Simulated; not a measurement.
# Si4C4N: geometry relaxation (part 1 of 2)

The run: geometry relaxation of Si4C4N (slab, 9 atoms in the cell). Method and program: DFT PBE, scalar-relativistic, plane waves, PAW, PAW set soft_1, spin-polarised.

The structure derives from an entry of the Crystallography Open Database. The input holds or restrains some coordinates. Forces given for the steps count only the free coordinates. Figures and captions count atoms from 1; the log counts them from 0 in places.

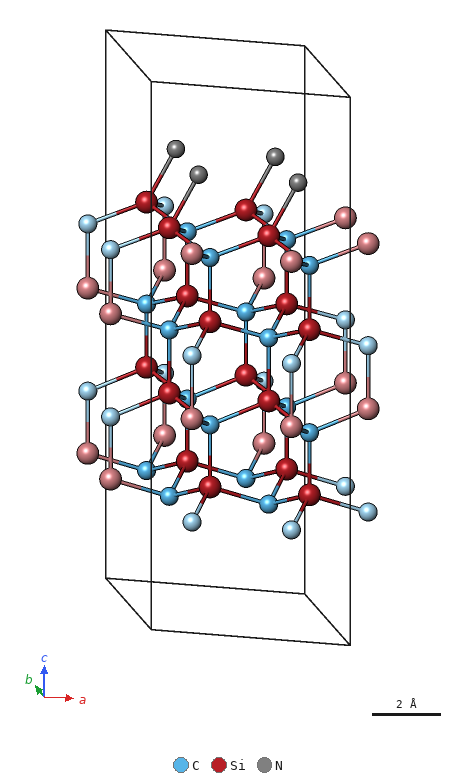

*The input geometry (ball-and-stick view of the 2 × 2 repeat of the cell, with the vacuum cut short, seen slightly off an axis; neighbours outside the cell are drawn fainter). An atom can appear more than once, as a periodic image.*

Near neighbours in the periodic cell (some may lie outside the picture): C has 3 Si at 1.89 Å; Si has 4 C at 1.88 to 1.97 Å; C has 4 Si at 1.87 to 1.97 Å; Si has 3 C at 1.87 Å and 1 N at 1.81 Å; N has 1 Si at 1.81 Å.

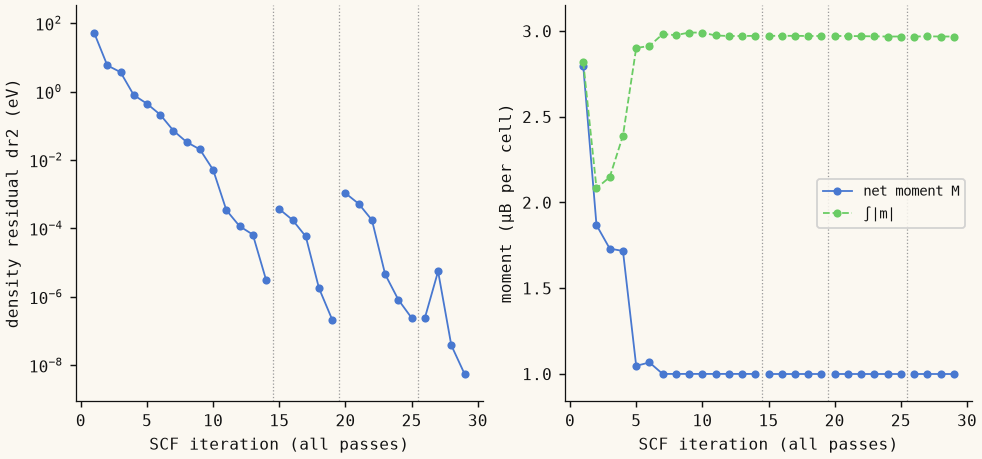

*Convergence of the self-consistent field: density residual dr2 and magnetic moment against the SCF iteration. The dotted lines part the SCF passes of the relaxation: geometry steps, rejected trials and re-solves on a re-selected basis.*

The passes take 14, 5, 6 and 4 iterations. The net moment goes from 2.8 to 1.0 μB per cell.

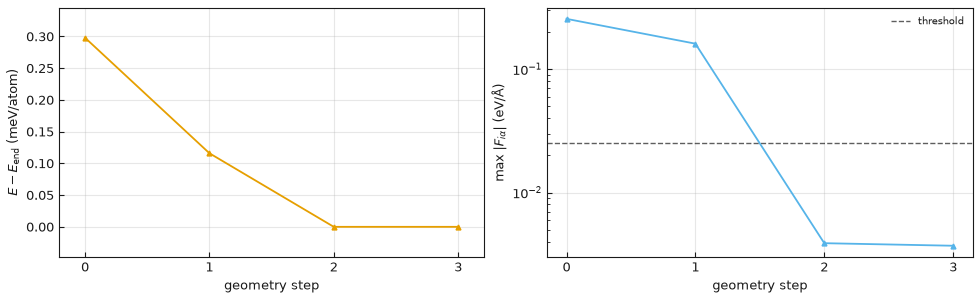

*Progress of the restrained relaxation, step by step (the first geometry is step 0 here and step 1 in the log).*

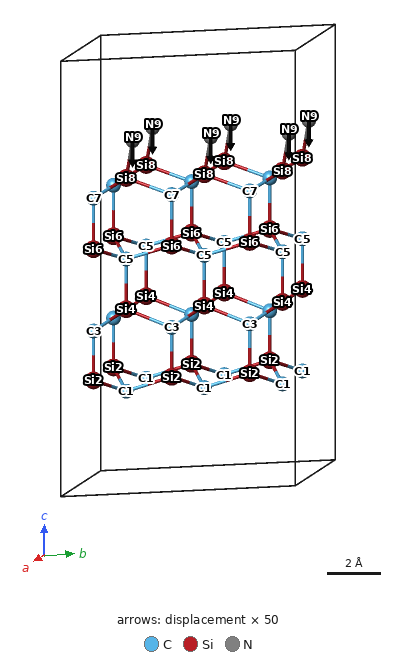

*The starting structure with the displacements as black arrows, magnified 50 times (ball-and-stick view of the 2 × 3 repeat of the cell, with the vacuum cut short, seen slightly off an axis).*

The atom that moves furthest is N9 (0.021 Å). Si and C stay in place. The lattice vectors keep their values. Among the contacts that change: Si8–N9 1.813 → 1.795 Å. The energy falls by 0.3 meV per atom in 3 geometry steps. Largest force component: 0.26 eV/Å at the start, 0.0037 eV/Å at the end. (Atoms are counted from 1 in the order of the input.)

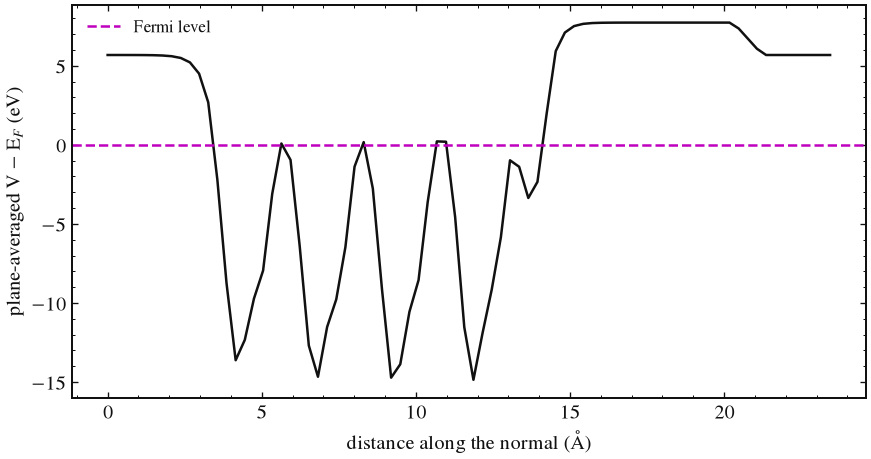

*Plane average of the electrostatic potential energy of an electron across the cell, from the Fermi level.*

The vacuum level lies 7.73 eV above the Fermi level on the upper side and 5.68 eV on the lower.

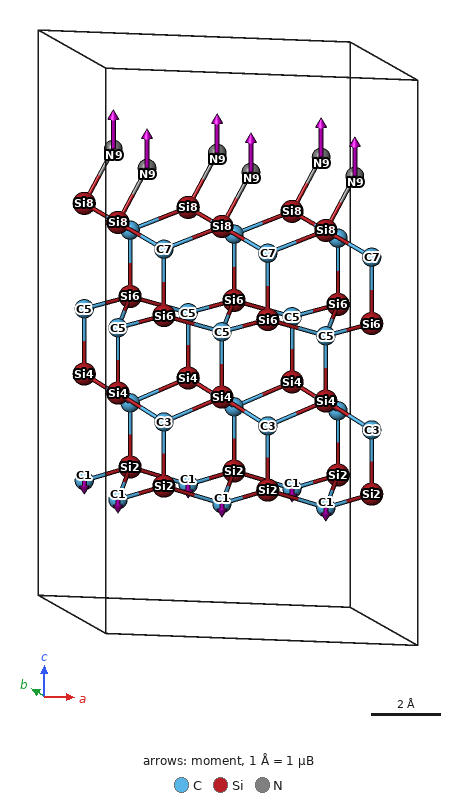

*Magnetic moments of the sites as pink arrows (ball-and-stick view of the 3 × 2 repeat of the cell, with the vacuum cut short, seen slightly off an axis; atoms are numbered from 1 in the order of the input); small moments hardly show. The run is collinear, so the axis drawn is arbitrary.*

Site moments: N9 (1.19 μB); C1 (−0.42 μB); C7 (0.10 μB); C3 (−0.07 μB). They are counted near the atoms and needn't add up to the moment of the cell.

The input and output of the run follow.

The input:
```yaml
crystal:
  lattice:
    - [3.0920147287, 0.0, 0.0]
    - [-1.5460073644, 2.6777633039, 0.0]
    - [0.0, 0.0, 23.7337141879]
  atoms:
    - { symbol: C, position: [0.3333333333, 0.6666666667, 0.1685366213] }
    - { symbol: Si, position: [0.6666666667, 0.3333333333, 0.1950728271] }
    - { symbol: C, position: [0.6666666667, 0.3333333333, 0.275427201] }
    - { symbol: Si, position: [0.3333333333, 0.6666666667, 0.3019634068] }
    - { symbol: C, position: [0.3333333333, 0.6666666667, 0.3835926893] }
    - { symbol: Si, position: [0.6666666667, 0.3333333333, 0.4085741595] }
    - { symbol: C, position: [0.6666666667, 0.3333333333, 0.4915764918] }
    - { symbol: Si, position: [0.3333333333, 0.6666666667, 0.5154572138] }
    - { symbol: "N", position: [0.6666666667, 0.8333333333, 0.5819429212], spin: 3.0 }
basis:
  ecutwfc: 420
kpoints:
  mp_grid: { grid: [9, 9, 1] }
hamiltonian:
  xc: pbe
  pseudopotentials: { kind: paw, paw: { folder: soft_1 } }
scf:
  occupations: { method: gaussian, width: 0.05 }
output:
  forces: true
  eigenvalues: true
  populations: true
magnetization:
  spin_polarized: true
relax:
  adjacent_minimum: "off"
  f_tol: 0.025
  max_steps: 16
  constraints: [{ sites: [0, 1, 2, 3, 4, 5, 6, 7] }, { sites: [8], fix: xy }]
efield:
  axis: 3
  dipole_correction: true
  ramp_width: 0.04
```

Command:
```bash
dft run input.yaml --threads 1 --pin off --max-ram 3072MiB --backend cpu --events-out ev --progress --plain --runs-dir out
```

Output:
```
Engine: dft, aarch64-unknown-linux-gnu
Pseudopotentials: kind: paw
Pseudopotential: C, paw, valence charge 4, recommended cutoff 420 eV (normal), [file]
Pseudopotential: Si, paw, valence charge 4, recommended cutoff 420 eV (normal), [file]
Pseudopotential: N, paw, valence charge 5, recommended cutoff 420 eV (normal), [file]
Functional definition: PBE
  parameter kappa = 0.804
  parameter beta = 0.06672455060314922
  exchange = pbe_x(kappa = kappa, mu = beta*pi^2/3)
  correlation = pbe_c(beta = beta)
Crystal: 9 atoms, lattice volume = 196.508 Å³
Basis set: ecut = 420 eV, 3799 PW (Γ), exchange–correlation on 48×48×320 points (8 copies of the dense FFT grid, shifted against one another)
Bands: 29, of which v1, the nominal top of the filled ones, is band 19 counted from 1 (18 counted from 0)
Symmetry: 2 space group operations
k-points: 25 of 81 (time reversal used)
Non-local potential: C, projectors of the file, l = 0: 2, l = 1: 2, l = 2: 1
Non-local potential: Si, projectors of the file, l = 0: 2, l = 1: 2, l = 2: 1
Non-local potential: N, projectors of the file, l = 0: 2, l = 1: 2, l = 2: 1
PAW form: soft (Blöchl's): semilocal exchange-correlation on the pseudo side does not see the compensation charge
PAW one-centre angular grid: C, 110 points (default); XC on 64 Gauss nodes
PAW one-centre angular grid: Si, 110 points (default); XC on 64 Gauss nodes
PAW one-centre angular grid: N, 110 points (default); XC on 64 Gauss nodes
Initial density: superposition of atomic densities (neutral atoms: chi_scale 0, normalization atom)
Starting moments: Σ|m| = 3 μB on 1 of 9 sites
Initial wavefunctions: pseudopotential atomic-orbital guess
Functional: x = pbe(κ = 0.804, μ = 0.2195149727645171), c = pbe(β = 0.06672455060314922)
SCF iter   1: F=—  HF=-3932.499689 eV  |F-HF|=—  |Δ(HF+E_count)|=         —  Δρ=5.16e-2 (↑5.16e-2 ↓4.91e-2)  dr2=5.33e1  dr2_m=1.40e-1  M=2.796 μB ∫|m|=2.818 μB  β_m=0.30  ethr=3.10e-3  p=-0.000 e·Å  D=-3.10e-7 V/Å  ΔV_dip=0.00 eV  dr2_dipole=2.30e1  V_vac-E_F(+/−)=9.21/9.21 eV  ⟨swp⟩=10.9  Hψ=10478  notcnv=0  defer=9
efield: sawtooth ramp at fractional position 0.8552 (placed from the atoms, in the widest stretch of the axis that holds none; the zero of the levels goes with the place), width 0.0400; the density the first Hamiltonian is built on has a dipole p = -0.000 e·Å; the dipole correction subtracts the counter field D = -3.10e-7 V/Å, which shifts the + side's vacuum level by +0.00 eV against the − side's; the planar-averaged density in the ramp window peaks in size at 1.8e-6 e/Å³
preconditioner: auto → LDOS  [metal: Δε(μ)=0.008 eV  Ē_g=12.170 eV  σ=0.050 eV  W_gap=0.09  n_scr=14 (ndim 8)  ℏωp=16.1 eV  f_vac=0.451  D(μ)=3.61/eV (n_scr^D=12)]
spin=Collinear: LDOS preconditioning applied to the charge; magnetization (m = ρ↑ − ρ↓) channel mixes plain (no charge-response kernel on spin).
SCF iter   2: F=—  HF=-3927.045557 eV  |F-HF|=—  |Δ(HF+E_count)|=    5.45e0  Δρ=3.43e-2 (↑2.54e-2 ↓3.43e-2)  dr2=5.85e0  dr2_m=6.26e-1  M=1.868 μB ∫|m|=2.083 μB  β_m=0.30  ethr=3.10e-3  p=0.092 e·Å  D=8.43e-2 V/Å  ΔV_dip=-2.00 eV  dr2_dipole=1.04e0  V_vac-E_F(+/−)=6.74/8.75 eV  ⟨swp⟩=3.4  Hψ=3409  notcnv=0  defer=241  κ⁻¹=1.0e0(r=1)
SCF iter   3: F=—  HF=-3926.567575 eV  |F-HF|=—  |Δ(HF+E_count)|=   4.78e-1  Δρ=2.54e-2 (↑1.76e-2 ↓2.54e-2)  dr2=3.71e0  dr2_m=3.71e-1  M=1.731 μB ∫|m|=2.148 μB  β_m=0.30  ethr=3.10e-3  p=0.073 e·Å  D=6.74e-2 V/Å  ΔV_dip=-1.60 eV  dr2_dipole=1.32e0  V_vac-E_F(+/−)=6.84/8.44 eV  ⟨swp⟩=3.1  Hψ=2895  notcnv=0  defer=220  κ⁻¹=5.7e-3(r=2)
SCF iter   4: F=—  HF=-3926.163389 eV  |F-HF|=—  |Δ(HF+E_count)|=   4.04e-1  Δρ=1.53e-2 (↑1.36e-2 ↓1.53e-2)  dr2=7.93e-1  dr2_m=1.81e-1  M=1.717 μB ∫|m|=2.390 μB  β_m=1.00  ethr=3.10e-3  p=0.004 e·Å  D=4.08e-3 V/Å  ΔV_dip=-0.10 eV  dr2_dipole=1.29e-2  V_vac-E_F(+/−)=7.60/7.69 eV  ⟨swp⟩=3.1  Hψ=2555  notcnv=0  defer=218  κ⁻¹=1.3e-4(r=3)
SCF iter   5: F=—  HF=-3926.297604 eV  |F-HF|=—  |Δ(HF+E_count)|=   1.34e-1  Δρ=1.39e-2 (↑7.89e-3 ↓1.39e-2)  dr2=4.43e-1  dr2_m=1.43e-1  M=1.047 μB ∫|m|=2.901 μB  β_m=0.30  ethr=2.14e-3  p=-0.006 e·Å  D=-5.92e-3 V/Å  ΔV_dip=0.14 eV  dr2_dipole=9.36e-2  V_vac-E_F(+/−)=7.53/7.39 eV  ⟨swp⟩=2.4  Hψ=2202  notcnv=0  defer=232  κ⁻¹=1.2e-4(r=4)
SCF iter   6: F=—  HF=-3926.324752 eV  |F-HF|=—  |Δ(HF+E_count)|=   2.71e-2  Δρ=1.01e-2 (↑6.70e-3 ↓1.01e-2)  dr2=2.12e-1  dr2_m=7.59e-2  M=1.067 μB ∫|m|=2.913 μB  β_m=1.00  ethr=1.20e-3  p=-0.043 e·Å  D=-4.00e-2 V/Å  ΔV_dip=0.95 eV  dr2_dipole=1.30e-2  V_vac-E_F(+/−)=7.74/6.79 eV  ⟨swp⟩=3.5  Hψ=2197  notcnv=0  defer=235  κ⁻¹=8.8e-5(r=5)
SCF iter   7: F=—  HF=-3926.425449 eV  |F-HF|=—  |Δ(HF+E_count)|=   1.01e-1  Δρ=4.18e-3 (↑2.63e-3 ↓4.18e-3)  dr2=7.20e-2  dr2_m=1.03e-2  M=1.000 μB ∫|m|=2.982 μB  β_m=0.30  ethr=5.74e-4  p=-0.055 e·Å  D=-5.08e-2 V/Å  ΔV_dip=1.20 eV  dr2_dipole=2.68e-2  V_vac-E_F(+/−)=7.55/6.34 eV  ⟨swp⟩=2.7  Hψ=2724  notcnv=0  defer=230  κ⁻¹=6.8e-5(r=6)
SCF iter   8: F=—  HF=-3926.432736 eV  |F-HF|=—  |Δ(HF+E_count)|=   7.29e-3  Δρ=2.37e-3 (↑2.03e-3 ↓2.37e-3)  dr2=3.35e-2  dr2_m=4.94e-3  M=1.000 μB ∫|m|=2.976 μB  β_m=1.20  ethr=1.95e-4  p=-0.081 e·Å  D=-7.47e-2 V/Å  ΔV_dip=1.77 eV  dr2_dipole=4.03e-3  V_vac-E_F(+/−)=7.71/5.94 eV  ⟨swp⟩=3.1  Hψ=2428  notcnv=0  defer=222
Mixer restart at iter 8: flushing history
spin-set hold released at iteration 8 (site moments contracting): the magnetisation degrees of freedom join the quasi-Newton model from the next iteration; the mixer history was flushed
SCF iter   9: F=—  HF=-3926.438723 eV  |F-HF|=—  |Δ(HF+E_count)|=   5.99e-3  Δρ=1.03e-3 (↑9.78e-4 ↓1.03e-3)  dr2=2.04e-2  dr2_m=9.16e-5  M=1.000 μB ∫|m|=2.991 μB  β_m=0.39  ethr=9.06e-5  p=-0.083 e·Å  D=-7.67e-2 V/Å  ΔV_dip=1.82 eV  dr2_dipole=7.16e-3  V_vac-E_F(+/−)=7.69/5.87 eV  ⟨swp⟩=2.7  Hψ=2148  notcnv=0  defer=219
density mixer auto → msr1: a metal under ldos (density of states about μ 0.45 of a free-electron gas's, 14 screened modes)
SCF iter  10: F=—  HF=-3926.438825 eV  |F-HF|=—  |Δ(HF+E_count)|=   1.03e-4  Δρ=7.33e-4 (↑7.33e-4 ↓6.43e-4)  dr2=5.15e-3  dr2_m=4.51e-4  M=1.000 μB ∫|m|=2.991 μB  β_m=0.65  ethr=5.51e-5  p=-0.089 e·Å  D=-8.20e-2 V/Å  ΔV_dip=1.95 eV  dr2_dipole=3.65e-3  V_vac-E_F(+/−)=7.71/5.76 eV  ⟨swp⟩=2.3  Hψ=1982  notcnv=0  defer=220
SCF iter  11: F=—  HF=-3926.441889 eV  |F-HF|=—  |Δ(HF+E_count)|=   3.06e-3  Δρ=2.46e-4 (↑2.46e-4 ↓2.22e-4)  dr2=3.41e-4  dr2_m=4.18e-5  M=1.000 μB ∫|m|=2.974 μB  β_m=0.65  ethr=1.39e-5  p=-0.094 e·Å  D=-8.69e-2 V/Å  ΔV_dip=2.06 eV  dr2_dipole=7.40e-7  V_vac-E_F(+/−)=7.76/5.69 eV  ⟨swp⟩=2.1  Hψ=2398  notcnv=0  defer=224
SCF iter  12: F=—  HF=-3926.442066 eV  |F-HF|=—  |Δ(HF+E_count)|=   1.77e-4  Δρ=1.33e-4 (↑1.33e-4 ↓7.53e-5)  dr2=1.16e-4  dr2_m=1.30e-5  M=1.000 μB ∫|m|=2.971 μB  β_m=0.75  ethr=9.20e-7  p=-0.095 e·Å  D=-8.79e-2 V/Å  ΔV_dip=2.09 eV  dr2_dipole=5.79e-5  V_vac-E_F(+/−)=7.76/5.68 eV  ⟨swp⟩=2.2  Hψ=2312  notcnv=0  defer=224
SCF iter  13: F=—  HF=-3926.442100 eV  |F-HF|=—  |Δ(HF+E_count)|=   3.36e-5  Δρ=6.04e-5 (↑6.04e-5 ↓4.41e-5)  dr2=6.59e-5  dr2_m=2.03e-6  M=1.000 μB ∫|m|=2.971 μB  β_m=0.68  ethr=3.13e-7  p=-0.095 e·Å  D=-8.78e-2 V/Å  ΔV_dip=2.08 eV  dr2_dipole=2.45e-5  V_vac-E_F(+/−)=7.76/5.68 eV  ⟨swp⟩=2.5  Hψ=2168  notcnv=0  defer=224
SCF iter  14: F=-3926.442092 eV  HF=-3926.442094 eV  |F-HF|=1.21e-6  |Δ(HF+E_count)|=   6.05e-6  Δρ=2.15e-5 (↑2.15e-5 ↓1.79e-5)  dr2=3.13e-6  dr2_m=4.67e-7  M=1.000 μB ∫|m|=2.972 μB  ethr=4.22e-8  p=-0.095 e·Å  D=-8.75e-2 V/Å  ΔV_dip=2.08 eV  dr2_dipole=6.26e-7  V_vac-E_F(+/−)=7.76/5.68 eV  ⟨swp⟩=17.8  Hψ=11216  notcnv=0
SCF 1 converged in 14 iterations: F = -3926.442092 eV  dr2 = 3.13e-6
  greatest PAW one-centre occupation: 0.853 electrons in one spin orbital (limit 2), on the N atom at site 8 (counted from 0), in its partial waves of l = 0
relax step   1: F+E_penalty+E_count = -3926.44209231 eV  Δ(F+E_penalty+E_count) = +0.000e0 eV  max|allowed force component| = 2.567e-1 eV/Å  Δτ_max = 0.0000 Å  (14 SCF iters, dr2 threshold 1.56e-5 eV, accepted)
Initial density: handed on by an earlier stage of this run
Starting moments: Σ|m| = 3 μB on 1 of 9 sites; this step starts from the density that it was given
Initial wavefunctions: those handed on with the density
iter 1 solved again at ethr=1.01e-6 eV; its pass at ethr=3.10e-3 eV (dr2=3.73e-4 eV) is discarded
```

Timing: the PBE relaxation behind this (9 atoms in its input) took 1.9 min of wall time on one thread of Arm Neoverse V2, with a peak memory of 0.53 GiB. The host was shared, so the time is rough. The program was a development build.
